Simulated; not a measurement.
**Band-structure calculation of Cs2NaLuCl6**

Cs2NaLuCl6 (10 atoms in the cell), computed with DFT PBEsol, scalar-relativistic, plane waves, PAW, no spin polarisation.

The structure derives from a Materials Project entry. Figures and captions count atoms from 1; the log counts them from 0 in places.

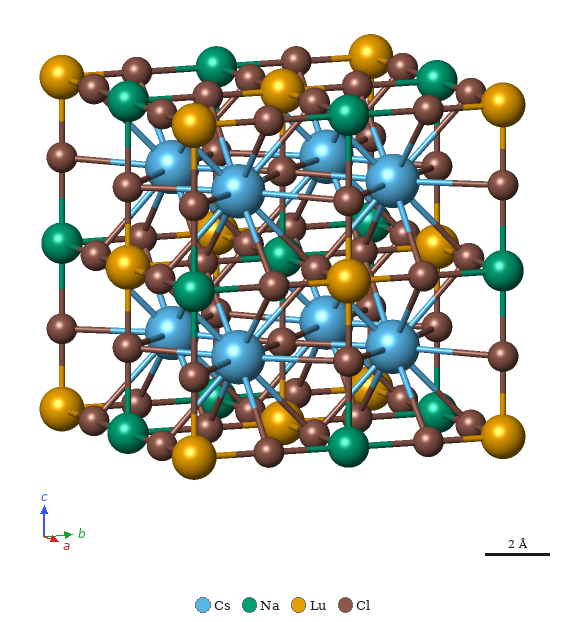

Figure 1. The structure (ball-and-stick view of the cell 4 times as large as that of the calculation, set on its symmetry axes, seen slightly off an axis).

## Key numbers

| quantity | value |
| --- | --- |
| outcome | converged |
| space group (tolerance 0.01 Å) | Fm-3m (225) |
| electrons treated | 94 |
| free energy | −33645.0966 eV |
| Fermi energy | 5.338 eV |
| gap on the k-point mesh | 5.36 eV |
| gap on the band path | 5.36 eV |
| pressure | 0.00 GPa |
| largest force (length of the vector) | 0.001 eV/Å |
| hardware | 4 threads of Intel Xeon @ 2.50GHz (Skylake/Cascade Lake), 189 GiB of memory available, shared host |
| wall time | 73 s (CPU time 4.5 min) |
| peak memory | 1.4 GiB |

## The input
```yaml
crystal:
  lattice:
    - [0.0, 5.2871765092, 5.2871765092]
    - [5.2871765092, 0.0, 5.2871765092]
    - [5.2871765092, 5.2871765092, 0.0]
  atoms:
    - { symbol: Cs, position: [0.75, 0.75, 0.75] }
    - { symbol: Cs, position: [0.25, 0.25, 0.25] }
    - { symbol: Na, position: [0.5, 0.5, 0.5] }
    - { symbol: Lu, position: [0.0, 0.0, 0.0] }
    - { symbol: Cl, position: [0.7581116086, 0.2418883914, 0.2418883914] }
    - { symbol: Cl, position: [0.2418883914, 0.2418883914, 0.7581116086] }
    - { symbol: Cl, position: [0.2418883914, 0.7581116086, 0.7581116086] }
    - { symbol: Cl, position: [0.2418883914, 0.7581116086, 0.2418883914] }
    - { symbol: Cl, position: [0.7581116086, 0.2418883914, 0.7581116086] }
    - { symbol: Cl, position: [0.7581116086, 0.7581116086, 0.2418883914] }
basis:
  ecutwfc: 420
kpoints:
  mp_grid: { grid: [4, 4, 4] }
  band_path:
    path:
      - [[0.0, 0.0, 0.0], [0.5, 0.0, 0.5], [0.625, 0.25, 0.625]]
      - [[0.375, 0.375, 0.75], [0.0, 0.0, 0.0], [0.5, 0.5, 0.5], [0.5, 0.25, 0.75], [0.5, 0.0, 0.5]]
    npoints: 14
hamiltonian:
  xc: pbesol
scf:
  occupations: { method: gaussian, width: 0.02 }
  n_extra_bands: 25
output:
  forces: true
  stress: true
  eigenvalues: true
  populations: true
  dos: { projected: true, de: 0.02, nscf_kmesh: { grid: [6, 6, 6] } }
  bader: true
  write_density: true
  write_potential: true
  elf: true
  volumetric_format: npy
```

Launched with:
```bash
dft run input.yaml --threads 4 --pin off --max-ram 10240MiB --backend cpu --events-out ev --progress --plain --runs-dir out
```

## What the program printed
```
Lu: projections on atomic orbitals take those of the free atom [Kr 4d10] 4f14 5s2 5p6 5d1 6s2, of charge +0.00 (hamiltonian.pseudopotentials.projection_atoms); the dataset's partial waves leave at most 5.1e-5 of an orbital's norm unspanned inside its sphere
scf.n_extra_bands = 25 over 47 filled bands (N_el = 94.0): the run solves 72 bands
Engine: dft, x86_64-unknown-linux-gnu
Pseudopotentials: kind: paw
Pseudopotential: Cs, paw, valence charge 9, recommended cutoff 420 eV (normal), Cs.paw
Pseudopotential: Na, paw, valence charge 9, recommended cutoff 420 eV (normal), Na.paw
Pseudopotential: Lu, paw, valence charge 25, recommended cutoff 420 eV (normal), Lu.paw
Pseudopotential: Cl, paw, valence charge 7, recommended cutoff 420 eV (normal), Cl.paw
Functional definition: PBEsol
  exchange = pbesol_x
  correlation = pbesol_c
Crystal: 10 atoms, lattice volume = 295.598 Å³
Basis set: ecut = 420 eV, 5817 PW (Γ), exchange–correlation on 100×100×100 points (8 copies of the dense FFT grid, shifted against one another)
Bands: 72, of which v1, the nominal top of the filled ones, is band 47 counted from 1 (46 counted from 0)
Symmetry: 48 space group operations
Space group: Fm-3m (ITA 225), of the structure as read, at distance tolerance 6.7e-5 Å
k-points: 8 of 64
Non-local potential: Cs, projectors of the file, l = 0: 3, l = 1: 2, l = 2: 2, l = 3: 2
Non-local potential: Na, projectors of the file, l = 0: 3, l = 1: 2, l = 2: 1
Non-local potential: Lu, projectors of the file, l = 0: 3, l = 1: 2, l = 2: 2, l = 3: 3
Non-local potential: Cl, projectors of the file, l = 0: 2, l = 1: 2, l = 2: 2
PAW form: soft (Blöchl's): semilocal exchange-correlation on the pseudo side does not see the compensation charge
PAW frozen core: Cs, regenerated for the run's functional, and the local potential with it (the file was generated under x = pbe(κ = 0.804, μ = 0.2195149727645171), c = pbe(β = 0.06672455060314922))
PAW frozen core: Na, regenerated for the run's functional, and the local potential with it (the file was generated under x = pbe(κ = 0.804, μ = 0.2195149727645171), c = pbe(β = 0.06672455060314922))
PAW frozen core: Lu, regenerated for the run's functional, and the local potential with it (the file was generated under x = pbe(κ = 0.804, μ = 0.2195149727645171), c = pbe(β = 0.06672455060314922))
PAW frozen core: Cl, regenerated for the run's functional, and the local potential with it (the file was generated under x = pbe(κ = 0.804, μ = 0.2195149727645171), c = pbe(β = 0.06672455060314922))
PAW one-centre angular grid: Cs, 194 points (default); XC on 64 Gauss nodes
PAW one-centre angular grid: Na, 110 points (default); XC on 64 Gauss nodes
PAW one-centre angular grid: Lu, 590 points (default); XC on 64 Gauss nodes
PAW one-centre angular grid: Cl, 110 points (default); XC on 64 Gauss nodes
Initial density: superposition of atomic densities (neutral atoms: chi_scale 0, normalization atom), corrected by the library's trained network
Initial wavefunctions: pseudopotential atomic-orbital guess
Functional: x = pbesol(κ = 0.804, μ = 0.12345679012345678), c = pbesol(β = 0.046)
SCF iter   1: F=—  HF=-33645.116395 eV  |F-HF|=—  |Δ(HF+E_count)|=         —  Δρ=3.51e-3  dr2=5.59e-2  ethr=1.77e-3  ⟨swp⟩=8.1  Hψ=3192  notcnv=0  defer=50
preconditioner: auto → Resta (q_TF=auto, 2.254 Å⁻¹)  ε∞=3.1  [insulator: Δε(μ)=5.253 eV  Ē_g=13.170 eV  σ=0.020 eV  W_gap=1.00  n_scr=58 (ndim 8)  ℏωp=19.1 eV  f_vac=0.042  D(μ)=0.00/eV (n_scr^D=0)  ε∞_Penn≈3.1]
SCF iter   2: F=—  HF=-33645.097691 eV  |F-HF|=—  |Δ(HF+E_count)|=   1.87e-2  Δρ=1.28e-3  dr2=6.14e-3  ethr=5.95e-5  ⟨swp⟩=4.0  Hψ=1102  notcnv=0  defer=167
SCF iter   3: F=—  HF=-33645.097876 eV  |F-HF|=—  |Δ(HF+E_count)|=   1.85e-4  Δρ=7.51e-4  dr2=1.13e-3  ethr=6.53e-6  ⟨swp⟩=2.5  Hψ=853  notcnv=0  defer=167
SCF iter   4: F=—  HF=-33645.096541 eV  |F-HF|=—  |Δ(HF+E_count)|=   1.34e-3  Δρ=3.68e-4  dr2=3.26e-4  ethr=1.21e-6  ⟨swp⟩=2.9  Hψ=1114  notcnv=0  defer=167
SCF iter   5: F=—  HF=-33645.096681 eV  |F-HF|=—  |Δ(HF+E_count)|=   1.40e-4  Δρ=4.99e-5  dr2=9.25e-6  ethr=3.47e-7  ⟨swp⟩=2.0  Hψ=620  notcnv=0  defer=167
SCF iter   6: F=—  HF=-33645.096581 eV  |F-HF|=—  |Δ(HF+E_count)|=   9.97e-5  Δρ=2.14e-5  dr2=1.45e-6  ethr=9.84e-9  ⟨swp⟩=2.9  Hψ=935  notcnv=0  defer=167
SCF iter   7: F=-33645.096583 eV  HF=-33645.096583 eV  |F-HF|=2.31e-8  |Δ(HF+E_count)|=   2.14e-6  Δρ=6.20e-6  dr2=9.54e-8  ethr=1.06e-10  ⟨swp⟩=19.9  Hψ=6453  notcnv=0
SCF 1 converged in 7 iterations: F = -33645.096583 eV  dr2 = 9.54e-8
  greatest PAW one-centre occupation: 0.999 electrons in one spin orbital (limit 2), on the Na atom at site 2 (counted from 0), in its partial waves of l = 0
NSCF: frozen V_eff on 86 k-points
NSCF: frozen V_eff on 16 k-points
SCF converged after 7 iterations
Free energy (F): -33645.096583 eV
Harris-Foulkes:  -33645.096583 eV  (|F-HF|=2.31e-8)
Internal energy: -33645.096583 eV  (E = F + TS)
E sigma→0 (E₀):  -33645.096583 eV
Fermi energy:    5.338489 eV
--- Per-component energies (eV) ---
  E_band       = -597.096936
  E_kinetic    = 1792.577649
  E_local      = -13070.210972  (includes V_loc(G=0)·N_el)
  E_nonlocal   = 934.258145
  E_hartree    = 5377.034023
  E_xc         = -1238.987565
  E_vxc        = -1291.422612  (∫ρ·V_xc dr)
  E_paw        = -21326.728776  (= ΣΔE_a)
  E_vpaw       = 283.633060  (= ΣTr[D̂ρ^β])
  E_aug_tail   = 0.000568  (compensation charges beyond the density's cutoff)
  E_ewald      = -6115.045430
  E_core_change = 2.005774  (= ΣΔE_core)
  E_smearing   = -0.000000  (= −TS)
  E_closure    = 0.000000  (closes the sum)
  Σ components = -33645.096583   (vs F -33645.096583, Δ=0.00e0)
--- Forces (eV/Å), atoms counted from 1 ---
  atom   1  Cs     0.00000000     0.00000000    -0.00000000
  atom   2  Cs    -0.00000000     0.00000000     0.00000000
  atom   3  Na     0.00000000    -0.00000000    -0.00000000
  atom   4  Lu     0.00000000    -0.00000000    -0.00000000
  atom   5  Cl     0.00050229    -0.00000000     0.00000000
  atom   6  Cl     0.00000000     0.00000000     0.00050229
  atom   7  Cl    -0.00050229     0.00000000     0.00000000
  atom   8  Cl     0.00000000     0.00050229    -0.00000000
  atom   9  Cl    -0.00000000    -0.00050229     0.00000000
  atom  10  Cl     0.00000000     0.00000000    -0.00050229
  max |Σ_I F_I| component: 8.64e-18 eV/Å
--- Stress (GPa, compression-positive) ---
       -0.000337       0.000000       0.000000
        0.000000      -0.000337       0.000000
       -0.000000       0.000000      -0.000337
  P = ⅓ Tr σ = -0.0003 GPa (-0.003 kbar)
--- Band table (eV; the first three rows and the last of 8) ---
  k-point 0: bands = ["-51.0637", "-46.1327", "-21.8354", "-21.8354", "-21.8354", "-18.2280", "-18.2280", "-18.2280", "-16.1833", "-16.1671", "-10.3978", "-9.9339", "-9.9339", "-9.9024", "-9.9024", "-9.9024", "-3.1724", "-3.1724", "-3.1724", "-3.0325", "-3.0325", "-3.0325", "-0.5063", "0.1509", "0.1509", "0.1509", "0.2137", "0.2137", "0.2137", "0.2398", "1.0160", "1.0160", "1.0160", "1.1003", "1.1003", "1.1435", "1.1435", "1.1435", "2.0973", "2.0973", "2.0973", "2.5281", "2.5281", "2.5281", "2.6607", "2.6607", "2.6607", "8.0162", "8.0162", "8.0162", "8.0713", "8.9776", "8.9776", "9.5103", "9.5103", "9.5103", "9.9416", "10.2053", "11.1168", "11.1168", "11.1168", "11.2276", "11.2276", "12.0445", "12.0445", "13.3874", "13.3874", "13.3874", "13.8673", "13.8673", "13.8673", "14.1747"]
  k-point 1: bands = ["-51.0637", "-46.1327", "-21.8355", "-21.8354", "-21.8354", "-18.2280", "-18.2280", "-18.2280", "-16.1804", "-16.1690", "-10.3583", "-9.9637", "-9.9618", "-9.9618", "-9.8761", "-9.8761", "-3.1327", "-3.1327", "-3.0803", "-3.0323", "-3.0323", "-2.9851", "-0.3227", "0.1410", "0.1557", "0.1557", "0.2121", "0.2121", "0.2145", "0.2398", "0.8332", "0.8690", "0.8690", "1.0502", "1.1860", "1.1860", "1.2992", "1.2992", "1.9496", "1.9496", "2.1098", "2.1669", "2.4794", "2.4794", "2.5171", "2.5171", "2.5750", "8.1406", "8.1952", "8.1952", "8.6853", "9.4061", "9.4061", "9.7493", "9.8894", "9.8894", "10.3975", "10.6024", "11.0461", "11.0461", "11.2318", "11.2318", "11.2361", "11.7099", "11.7099", "12.7129", "13.2911", "13.6700", "13.6700", "13.7483", "13.8286", "13.8286"]
  k-point 2: bands = ["-51.0637", "-46.1327", "-21.8355", "-21.8354", "-21.8354", "-18.2280", "-18.2280", "-18.2280", "-16.1742", "-16.1741", "-10.3015", "-10.0420", "-9.9783", "-9.9783", "-9.8612", "-9.8612", "-3.0677", "-3.0677", "-3.0568", "-3.0568", "-2.9624", "-2.9563", "-0.0468", "0.0734", "0.1607", "0.1607", "0.2105", "0.2105", "0.2154", "0.2400", "0.6554", "0.8033", "0.8033", "1.0178", "1.2572", "1.2572", "1.4116", "1.4116", "1.6203", "1.7963", "1.7963", "2.2974", "2.3597", "2.3597", "2.4284", "2.4379", "2.4379", "8.2543", "8.3505", "8.3505", "9.6292", "9.6849", "10.1427", "10.1427", "10.3850", "10.3850", "10.7043", "10.7043", "11.0423", "11.0945", "11.0945", "11.3463", "11.5452", "11.5452", "11.8080", "12.0152", "12.2428", "13.1167", "13.3837", "13.6052", "13.6052", "13.8464"]
  k-point 7: bands = ["-51.0637", "-46.1327", "-21.8355", "-21.8355", "-21.8354", "-18.2280", "-18.2280", "-18.2280", "-16.1738", "-16.1738", "-10.2822", "-10.0956", "-9.9591", "-9.9104", "-9.9104", "-9.8795", "-3.0243", "-3.0243", "-3.0221", "-3.0131", "-2.9698", "-2.9626", "0.1099", "0.1105", "0.1368", "0.1368", "0.2113", "0.2113", "0.2182", "0.2401", "0.3986", "0.9157", "0.9476", "0.9476", "1.2015", "1.2015", "1.3082", "1.3611", "1.8884", "1.8884", "2.0221", "2.0349", "2.0790", "2.0790", "2.2275", "2.4305", "2.4305", "8.4147", "8.4147", "8.7240", "9.5874", "10.4185", "10.4185", "10.5310", "10.6033", "10.6033", "10.6592", "10.9292", "10.9698", "11.3622", "11.5540", "11.6730", "11.6730", "11.7453", "12.1177", "12.1423", "12.1423", "12.5568", "12.5568", "12.6162", "12.9951", "13.3573"]
--- Löwdin populations: 10 sites ---
  site symbol       q [e]
     0     Cs      8.1967
     1     Cs      8.1967
     2     Na      8.3237
     3     Lu     24.3337
     4     Cl      7.4491
     5     Cl      7.4491
     6     Cl      7.4491
     7     Cl      7.4491
     8     Cl      7.4491
     9     Cl      7.4491
  spilling = 0.002711 (of n_electrons = 94.000000)
--- Bader charges: 10 sites ---
  site symbol  charge [e]  shift [e]
     0     Cs      0.8670     0.0000
     1     Cs      0.8670     0.0000
     2     Na      0.8685     0.0004
     3     Lu      2.0224     0.0002
     4     Cl     -0.7708     0.0000
     5     Cl     -0.7708     0.0000
     6     Cl     -0.7708     0.0000
     7     Cl     -0.7708     0.0000
     8     Cl     -0.7708     0.0000
     9     Cl     -0.7708     0.0000
  estimated error of the sums over rays = 4.9e-4 e
```

## File bader_charges.tsv
```
# site	symbol	x_ang	y_ang	z_ang	partial_charge_e	electrons	volume_ang3	relative_density_drop	shared_charge_e	partial_wave_shift_e
# quadrature_error_electrons = 4.9e-4
0	Cs	7.9308	7.9308	7.9308	0.86701	54.13299	38.03	-	0.86701	0.00000
1	Cs	2.6436	2.6436	2.6436	0.86700	54.13300	38.03	-	0.86700	0.00000
2	Na	5.2872	5.2872	5.2872	0.86855	10.13145	8.89	-	0.86855	0.00039
3	Lu	0.0000	0.0000	0.0000	2.02243	68.97757	13.22	-	2.02243	0.00023
4	Cl	2.5578	5.2872	5.2872	-0.77083	17.77083	32.90	-	-0.77083	0.00003
5	Cl	5.2872	5.2872	2.5578	-0.77083	17.77083	32.90	-	-0.77083	0.00003
6	Cl	8.0165	5.2872	5.2872	-0.77083	17.77083	32.90	-	-0.77083	0.00003
7	Cl	5.2872	2.5578	5.2872	-0.77083	17.77083	32.90	-	-0.77083	0.00003
8	Cl	5.2872	8.0165	5.2872	-0.77083	17.77083	32.90	-	-0.77083	0.00003
9	Cl	5.2872	5.2872	8.0165	-0.77083	17.77083	32.90	-	-0.77083	0.00003
```

## File populations.tsv
```
# site	symbol	l	j	q
# orbitals = lowdin
# n_electrons = 94.000000
# spilling = 0.002711
# projection_atom_Lu: [Kr 4d10] 4f14 5s2 5p6 5d1 6s2
0	Cs	0_5S	-	1.978592
0	Cs	0_6S	-	0.245556
0	Cs	1_5P	-	5.972590
1	Cs	0_5S	-	1.978592
1	Cs	0_6S	-	0.245556
1	Cs	1_5P	-	5.972590
2	Na	0_2S	-	1.992355
2	Na	0_3S	-	0.333135
2	Na	1_2P	-	5.998176
3	Lu	0_5S	-	1.990887
3	Lu	0_6S	-	0.468769
3	Lu	1_5P	-	5.994407
3	Lu	2_5D	-	1.884130
3	Lu	3_4F	-	13.995475
4	Cl	0_3S	-	1.860489
4	Cl	1_3P	-	5.588565
5	Cl	0_3S	-	1.860489
5	Cl	1_3P	-	5.588565
6	Cl	0_3S	-	1.860489
6	Cl	1_3P	-	5.588565
7	Cl	0_3S	-	1.860489
7	Cl	1_3P	-	5.588565
8	Cl	0_3S	-	1.860489
8	Cl	1_3P	-	5.588565
9	Cl	0_3S	-	1.860489
9	Cl	1_3P	-	5.588565
```

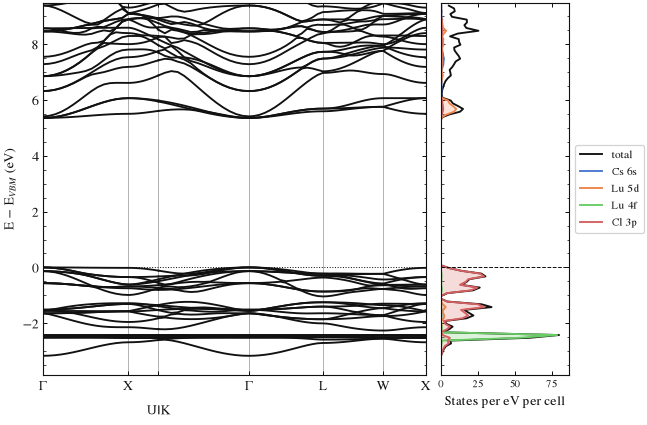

Figure 2. Band structure along Γ–X–U|K–Γ–L–W–X and density of states (projected on Löwdin-orthogonalised atomic shells), with energies from the valence-band top. There is a gap of 5.36 eV on this path, direct, at Γ.

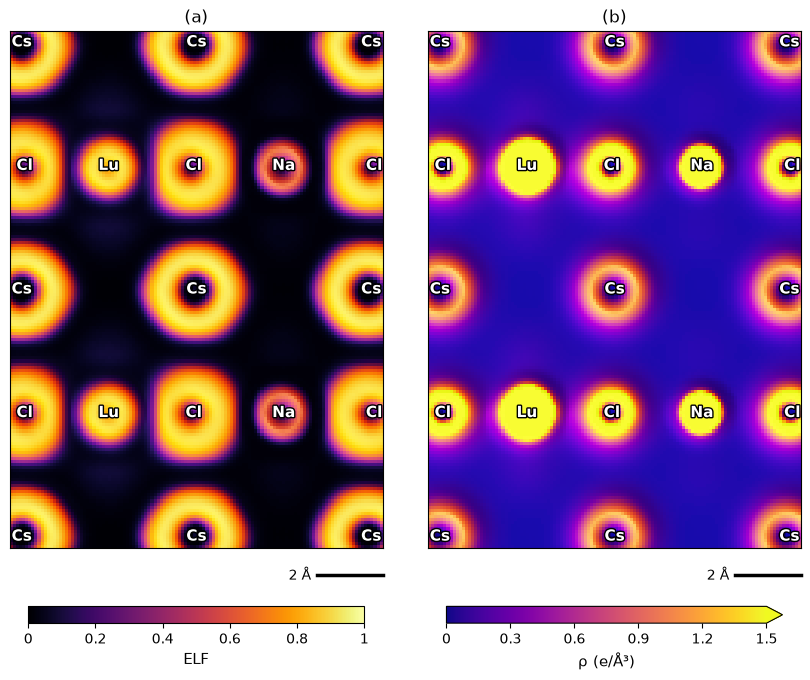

Figure 3. (a) electron localisation function; (b) valence electron density on the (011) plane of the conventional cell. The section cuts through Cs, Na, Lu and Cl sites. Lu–Cl (2.56 Å): ρ is about 0.38 e/Å³ halfway; the ELF is about 0.25 at the midpoint. Cs–Cl (3.74 Å): ρ is about 0.05 e/Å³ halfway; the ELF is about 0 at the midpoint (a closed-shell, largely ionic contact). Away from the nuclei the density in this plane falls to 0.007 e/Å³ at its lowest. The strong features right at Cs, Na and Lu lie inside the PAW spheres (semicore, d or f shells) and say nothing about bonding. The plotted fields are those of the smooth pseudo-waves, so they aren't physical inside the PAW spheres.

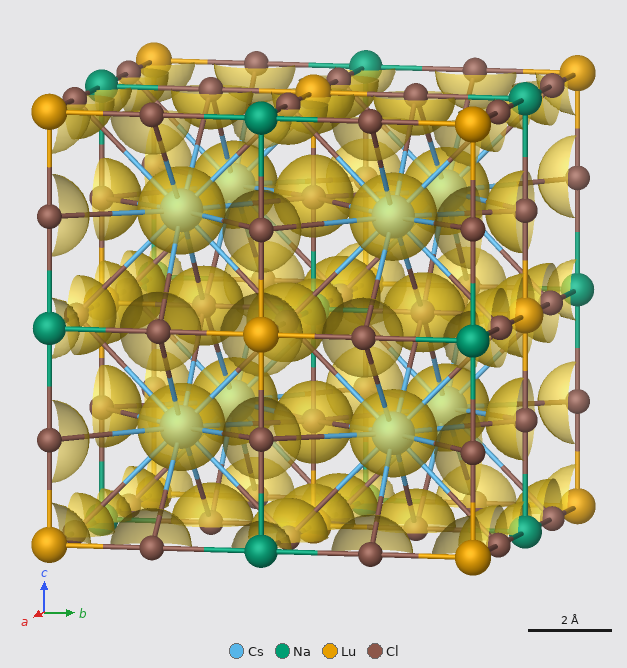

Figure 4. Isosurface of the valence pseudo-density at 0.6 e/Å³ (yellow), seen slightly off an axis. Sticks mark near contacts. The outline is the cell set on symmetry axes. At this value the density breaks into separate islands; it holds about 70 % of the electrons treated as valence (semicore included). It is pinched off along the Lu–Cl (2.56 Å), Na–Cl (2.73 Å) and Cs–Cl (3.74 Å) contacts. On the grid the lowest density along these lines, outside the cores, is 0.38 e/Å³ (Lu–Cl, 2.56 Å), 0.1 e/Å³ (Na–Cl, 2.73 Å) and 0.05 e/Å³ (Cs–Cl, 3.74 Å).

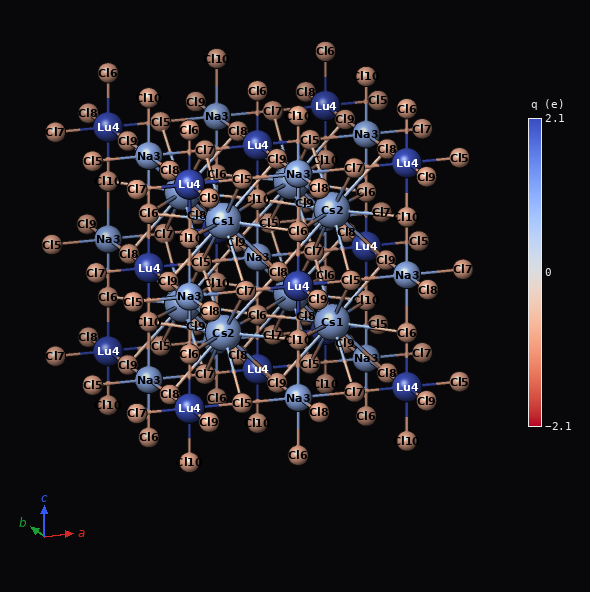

Figure 5. Bader charges, as the colour of each atom (ball-and-stick view of the cell 4 times as large as that of the calculation, set on its symmetry axes, seen slightly off an axis; bonded neighbours outside the cell are drawn too; atoms are numbered from 1 in the order of the input). By element: Cs +0.87, Na +0.87, Lu +2.02 and Cl −0.77 e.
